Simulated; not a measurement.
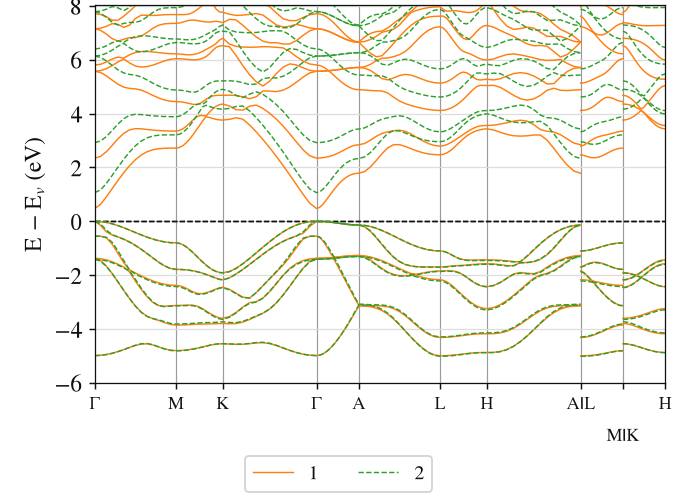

Band structures of ZnCdSeS, space group P3m1 (No. 156), 4 atoms in the cell (a = 4.108 Å, c = 6.828 Å (hexagonal axes)), by two methods on the same cell. Each is counted from its own valence-band top.

Q: Which curve is which? The methods: PBEsol, r2SCAN.

A: 1 is PBEsol; 2 is r2SCAN. PBEsol gives a gap of 0.47 eV along the path and r2SCAN gives a gap of 1.06 eV along the path.

Settings. PBEsol: built-in PAW, no spin polarisation, no spin-orbit coupling, 8×8×4 k mesh, 420 eV cutoff, Fermi-Dirac smearing of 0.05 eV. r2SCAN: built-in PAW, no spin polarisation, no spin-orbit coupling, 8×8×4 k mesh, 500 eV cutoff, Fermi-Dirac smearing of 0.05 eV.

Spin-orbit coupling is left out, which matters for Se. The PAW data sets were made with another functional. LDA, GGA and most meta-GGA functionals understate gaps. The cell comes from a database of computed structures, and whether it is the stable form of this composition wasn't checked.

Wall times with 4 atoms in the input: PBEsol band structure, 19 s; r2SCAN band structure, 37 s. They ran on one thread of Intel Xeon at 2.3 GHz. This isn't a like-for-like benchmark. The hosts were shared with other jobs. The program was a development build.
